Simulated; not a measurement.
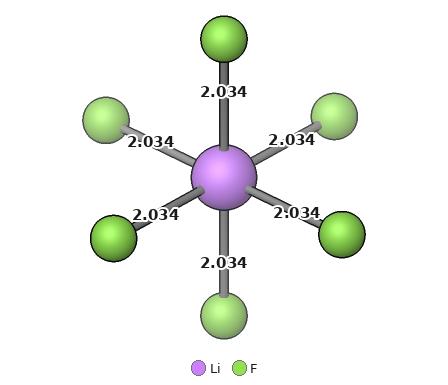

The surroundings of site Li1 (at 0.000, 0.000, 0.000) in LiF (Fm-3m, No. 225), with bond lengths in Å.

Origin of the cell: the end point of a relaxation with the program, DFT PBE, scalar-relativistic, plane waves, PAW.

```
Li F
1.0
     4.06707    0.00000    0.00000
     0.00000    4.06707    0.00000
     0.00000    0.00000    4.06707
Li F
4 4
Direct
  0.00000 0.00000 0.00000
  0.00000 0.50000 0.50000
  0.50000 0.00000 0.50000
  0.50000 0.50000 0.00000
  0.50000 0.00000 0.00000
  0.50000 0.50000 0.50000
  0.00000 0.00000 0.50000
  0.00000 0.50000 0.00000
```

Bond valence s = exp((R0 − d)/b), R0 fitted to published crystal structures with b = 0.37 Å; R0 in Å: Li+–F 1.348.

**Calculate the bond-valence sum of Li1 from the bonds drawn.**

6 × 0.157 = 0.94 v.u., against a formal valence of 1: a close match.

**And over the whole structure?**

```tsv
site	x, y, z	formal valence	bond-valence sum	difference
Li1	0.000, 0.000, 0.000	+1	0.97	-0.03
F1	0.500, 0.000, 0.000	−1	0.97	-0.03
```

These sums include all anions within 5 Å. The global instability index (root mean square of the differences over all atoms) is 0.03 v.u.: little strain. Cells relaxed with PBE tend to have slightly long bonds, which would lower such sums; a cell held at other lengths needn't follow.

Cost: a run of the PBE cell relaxation behind this (2 atoms in its input) needed 5.1 s on one thread of Arm Neoverse V1. Launch command: `dft run input.yaml --threads 1 --pin off --max-ram 2560MiB --backend cpu --events-out ev --progress --plain --runs-dir out`. The host was shared, so the time is rough. The program was a development build.
